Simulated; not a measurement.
WC: several calculations on one system

### Relaxation

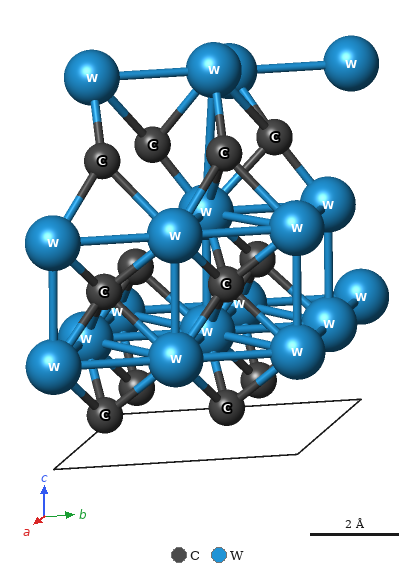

This is the input geometry for a constrained relaxation of a slab of composition WC (cut from the P-6m2 phase). The picture is a ball-and-stick view of the 1 × 2 repeat of the cell, outlined in the plane, without the vacuum, seen slightly off an axis.

Case: upper atoms moved at random (sigma 0.25 Å), then relaxed. The slab is the (0 0 1) face of WC. 4 atoms are held fixed.

Theory: DFT PBEsol, scalar-relativistic, plane waves, PAW.

The input:
```yaml
crystal:
  lattice:
    - [5.7968273287, 0.0, 0.0]
    - [-1.4492068322, 2.510099864, 0.0]
    - [0.0, 0.0, 22.0690297764]
  atoms:
    - { symbol: C, position: [0.3333333333, 0.3333333333, 0.3398427605] }
    - { symbol: C, position: [0.8333333333, 0.3333333333, 0.3398427605] }
    - { symbol: W, position: [0.0, 0.0, 0.4039056563] }
    - { symbol: W, position: [0.5, 0.0, 0.4039056563] }
    - { symbol: C, position: [0.3360813427, 0.3252652301, 0.4690854434] }
    - { symbol: C, position: [0.8340419466, 0.3284566048, 0.4714967488] }
    - { symbol: W, position: [-0.0118788896, -0.0131177189, 0.5351372937] }
    - { symbol: W, position: [0.48146017, -0.0222339257, 0.5306519241] }
    - { symbol: C, position: [0.3969050371, 0.4965289665, 0.6013937988] }
    - { symbol: C, position: [0.8093335495, 0.298495664, 0.6098084077] }
    - { symbol: W, position: [0.0636612232, -0.0487149144, 0.6566356031] }
    - { symbol: W, position: [0.530027225, 0.067459643, 0.6842035615] }
basis:
  ecutwfc: 420
kpoints:
  mp_grid: { grid: [6, 12, 1] }
hamiltonian:
  xc: pbesol
scf:
  occupations: { method: gaussian, width: 0.1 }
output:
  forces: true
  eigenvalues: true
  write_density: true
  write_potential: true
  elf: true
  volumetric_format: npy
relax:
  adjacent_minimum: "off"
  f_tol: 0.02
  max_steps: 90
  constraints: [{ sites: [0, 1, 2, 3] }]
efield:
  axis: 3
  dipole_correction: true
  ramp_width: 0.04
```

Launched with:
```bash
dft run input.yaml --threads 4 --pin off --max-ram 10240MiB --backend cpu --events-out ev --progress --plain --runs-dir out
```

Q: What does the optimiser find from here?

A: Over 5 geometry steps the energy falls by 4.065 eV per cell of the calculation. Largest force component: 4.2 eV/Å at the start, 0.0032 eV/Å at the end. The largest move is that of W12, 0.56 Å at 19° to the normal (−c side). Largest moves by element: W 0.56 Å, C 0.43 Å. The lattice vectors keep their values. Among the contacts that change: W8–W12 3.400 → 2.798 Å, W11–W12 3.331 → 2.899 Å, C9–W12 2.538 → 2.149 Å, W7–C9 2.537 → 2.214 Å. Among the angles between lasting bonds that change: W8–C9–W11 107.4° → 134.8°, W8–C9–W12 103.9° → 79.8°, W11–C9–W12 67.3° → 84.8°. Cost: 3.5 min on 4 threads of Arm Neoverse V1, with other jobs on the host, peak memory 1.1 GiB.

The end point in the same view:

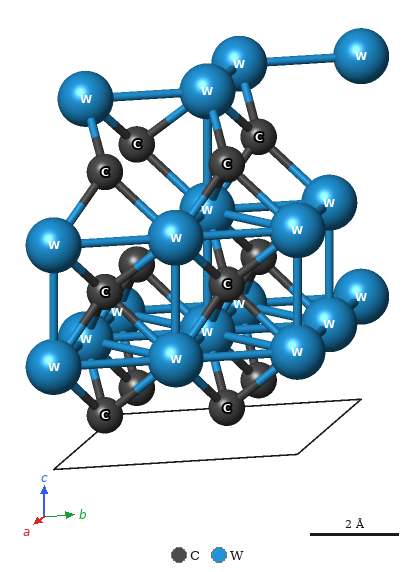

### Relaxation

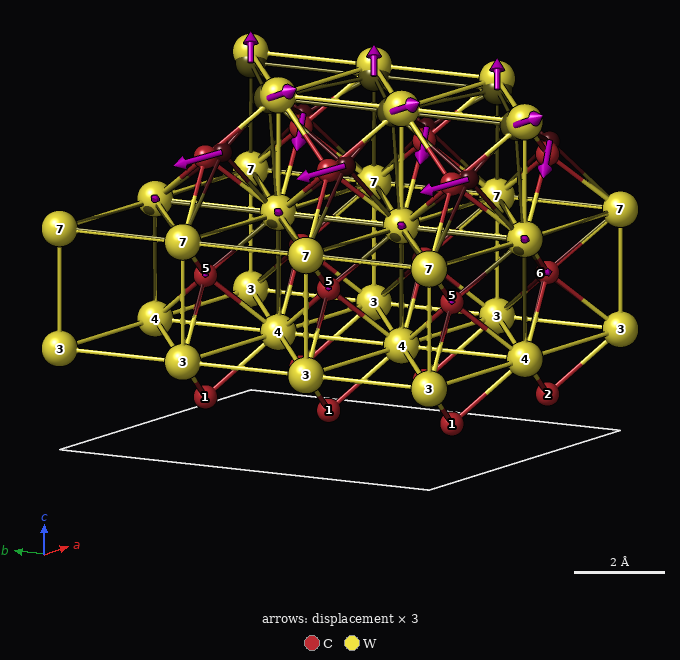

A constrained relaxation of a slab of composition WC (cut from the P-6m2 phase). The starting structure is drawn faded, the final one solid; purple arrows show the displacements, magnified 3 times.

A ball-and-stick model of the 1 × 3 repeat of the cell, outlined in the plane, without the vacuum, seen from a free direction.

Case: upper atoms moved at random (sigma 0.25 Å), then relaxed. The slab is the (0 0 1) face of WC. 4 atoms are held fixed.

The calculation used DFT PBEsol, scalar-relativistic, plane waves, PAW.

Input file:
```yaml
crystal:
  lattice:
    - [5.7968273287, 0.0, 0.0]
    - [-1.4492068322, 2.510099864, 0.0]
    - [0.0, 0.0, 22.0690297764]
  atoms:
    - { symbol: C, position: [0.3333333333, 0.3333333333, 0.3398427605] }
    - { symbol: C, position: [0.8333333333, 0.3333333333, 0.3398427605] }
    - { symbol: W, position: [0.0, 0.0, 0.4039056563] }
    - { symbol: W, position: [0.5, 0.0, 0.4039056563] }
    - { symbol: C, position: [0.334545491, 0.3347770259, 0.4727989321] }
    - { symbol: C, position: [0.8268411865, 0.344347481, 0.4711305985] }
    - { symbol: W, position: [-0.0007235833, -0.0004842172, 0.5346627147] }
    - { symbol: W, position: [0.4875725002, -0.0104217113, 0.53236282] }
    - { symbol: C, position: [0.3706124635, 0.2551058552, 0.603133126] }
    - { symbol: C, position: [0.8926868479, 0.4074183754, 0.6080959848] }
    - { symbol: W, position: [-0.0300751773, -0.0467054831, 0.6512220234] }
    - { symbol: W, position: [0.5244743479, 0.1145569019, 0.6535609624] }
basis:
  ecutwfc: 420
kpoints:
  mp_grid: { grid: [6, 12, 1] }
hamiltonian:
  xc: pbesol
scf:
  occupations: { method: gaussian, width: 0.1 }
output:
  forces: true
  eigenvalues: true
relax:
  adjacent_minimum: "off"
  f_tol: 0.02
  max_steps: 90
  constraints: [{ sites: [0, 1, 2, 3] }]
efield:
  axis: 3
  dipole_correction: true
  ramp_width: 0.04
```

Run as
```bash
dft run input.yaml --threads 4 --pin off --max-ram 10240MiB --backend cpu --events-out ev --progress --plain --runs-dir out
```

> What happened in the run?

C9 moves most: 0.39 Å at 77° to the normal (−c side). By element the largest moves are C 0.39 Å, W 0.32 Å. The cell stays as it was. Among the contacts that change: C9–W12 1.601 → 2.148 Å, C10–W11 1.703 → 2.148 Å, W8–C10 2.633 → 2.214 Å, W11–W12 3.293 → 2.899 Å. Bond angles that change, for instance: W11–C10–W11 109.2° → 84.8°, W7–C9–W12 114.2° → 134.8°, W8–C10–W11 118.5° → 134.8°. After 4 accepted moves (5 points after the start) the energy has fallen by 7.175 eV per cell of the calculation. Largest force component: 13 eV/Å at the start, 0.0072 eV/Å at the end. 1 step only repeated the SCF at the same geometry. The run took 3 min on 4 threads of Arm Neoverse V1 (shared host), peak memory 1.1 GiB.

### Scan

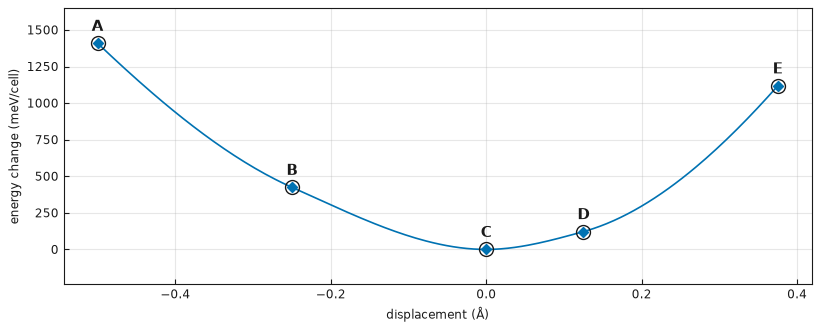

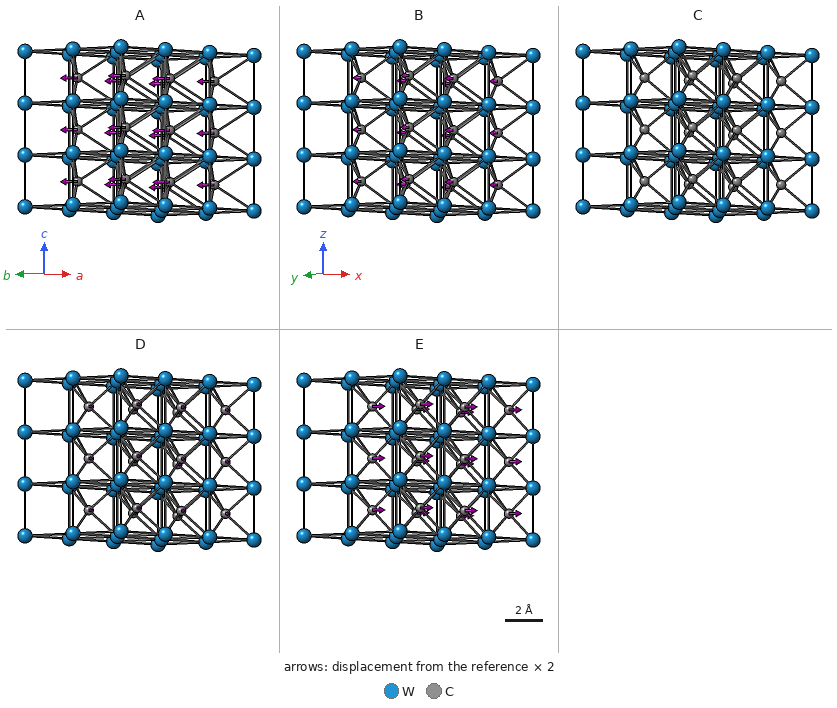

Energy scan for a crystal of WC (P-6m2), in which the whole C sublattice is shifted rigidly, along Cartesian [1 -1 0], all else fixed. The lettered frames are marked on the plot. A ball-and-stick model of the cell of the calculation, repeated 3 × 2 × 3 with one cell outlined, seen from a free direction. Purple arrows: displacements from the reference.

Theory: DFT PBE, scalar-relativistic, plane waves, PAW. Settings: plane-wave cutoff 420 eV; k-point mesh 24 × 24 × 22; occupations gaussian; smearing width 0.15 eV; no spin polarisation. Energies (free energies at the smearing named) are counted from the relaxed crystal.

> Read off the main features of the energy profile.

The lowest computed point lies at the displacement 0.00 Å (0 meV/cell). At the ends of the scan the energy is 1408 meV/cell (−0.50 Å) and 1118 meV/cell (0.375 Å). The curvature at zero is about 14 eV/Å² per cell. At the highest point the shortest interatomic distance is 1.98 Å, against 2.21 Å in the reference. The distortion takes the space group from P-6m2 to Pm.
